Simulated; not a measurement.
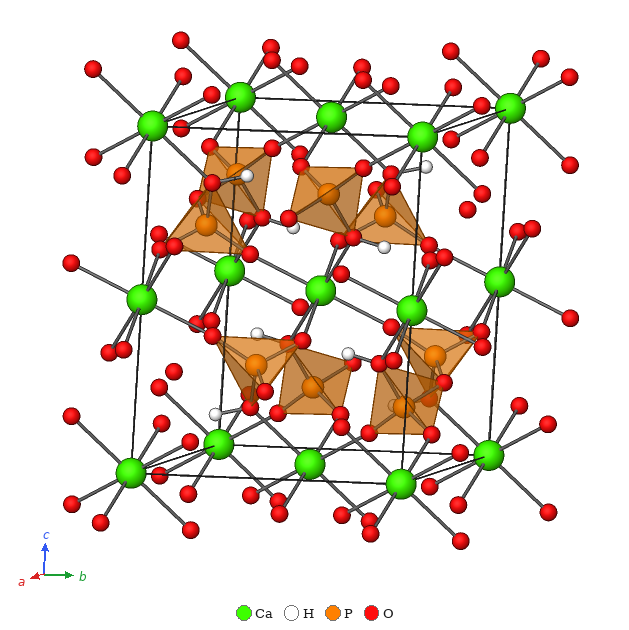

Shown here is a polyhedral view of the crystal, taken slightly off an axis. The lines enclose the conventional unit cell; boundary atoms appear with their images. A few atoms beyond the faces are included.

Unit-cell dimensions: a = 7.49 Å, b = 8.14 Å, c = 9.90 Å, α = 90.00°, β = 100.72°, γ = 90.00°.

Bonding distances used: Ca–O up to 3.04 Å, H–O up to 1.27 Å, O–P up to 2.01 Å (cut-off distances).

The composition is CaP$_{2}$H$_{2}$O$_{7}$.

Question: What kind of lattice is this?

Answer: Base-centred monoclinic.

Question: How is H coordinated?

Answer: Each H has one O at about 1.0 Å.

Question: Which atoms are bonded to Ca?

Answer: Each Ca has six O in a distorted octahedral arrangement at about 2.3 to 2.5 Å.

Question: In how many dimensions do the bonds extend?

Answer: With all bonds counted the structure is a three-dimensional framework. Leaving out the bonds to Ca, what remains is separate P2H2O7 groups.

Question: State the type of polyhedra and their mode of sharing.

Answer: The polyhedra are PO4 tetrahedra; they share corners.

It goes back to a structure listed in the Materials Project. Earlier steps of the study may have refined or changed the cell and positions. It was run through an electronic-structure code as a DFT input.

Run time: the run behind this (24 atoms in its input) took 40 s of wall time on one thread of Arm Neoverse V2. Launch command: `dft run input.yaml --threads 1 --pin off --max-ram 2560MiB --backend cpu --events-out ev --progress --plain --runs-dir out`. The host was shared, and the program was a development build.
